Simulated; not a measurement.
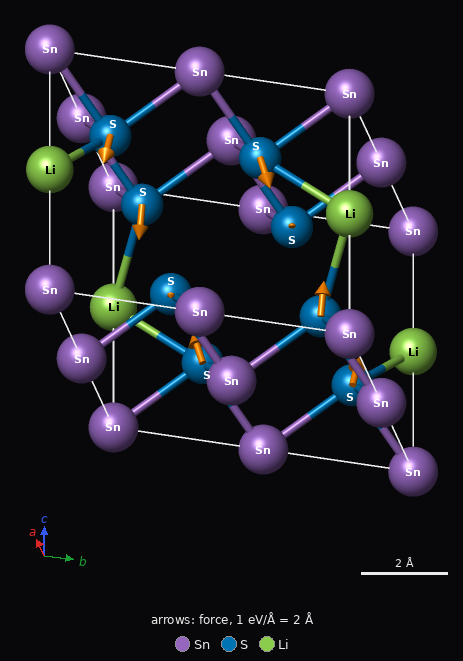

Starting geometry of a crystal of LiSn₄S₈ (set up in P-3m1) (coarse preliminary run) with the computed forces as orange arrows. The picture is a ball-and-stick view of the cell of the calculation, seen from a free direction.

Case: 1 Li put on empty site 1 of 4 host cells, relaxed.

All numbers below come from DFT r2SCAN, scalar-relativistic, plane waves, PAW. Settings: plane-wave cutoff 500 eV; k-point mesh 3 × 3 × 4; occupations gaussian; smearing width 0.1 eV; no spin polarisation; cell and atoms relaxed; force threshold 0.0325 eV/Å; at most 70 steps.

Question: Is this structure relaxed? If not, where do the atoms go?

Answer: It isn't relaxed: the largest force vector, on S atoms, is 0.43 eV/Å. The final displacements have little in common with the starting forces (cosine between the two patterns 0.16). Over 3 accepted moves (4 points after the start) the energy falls by 93.0 meV per cell of the calculation. Largest force component: 0.41 eV/Å at the start, 0.0039 eV/Å at the end. Pressure: 2.12 GPa at the start and 0.05 GPa at the end. The SCF was repeated once at an unchanged geometry on a basis and grid sized afresh for the cell, which shifted the energy by 1.2 meV per cell of the calculation at most. The largest moves relative to the cell, 0.064 Å, are those of S atoms. Sn and Li stay in place. Cell: a = b 7.350 → 7.399 Å (+0.7 %), c 6.244 → 6.409 Å (+2.6 %). Volume +4.0 %. Among the contacts that change: S–Sn 2.576 → 2.619 Å, Li–S 2.695 → 2.716 Å, S–Sn 2.576 → 2.588 Å. The space group stays P-3m1 (No. 164).

The r2SCAN cell relaxation behind this (13 atoms in its input) needed 75 s (wall time) on 2 threads of Arm Neoverse V2, with a peak memory of 1.2 GiB. Command: `dft run input.yaml --threads 2 --pin off --max-ram 5120MiB --backend cpu --events-out ev --progress --plain --runs-dir out`. The machine was shared, so the time is rough. The program was a development build.
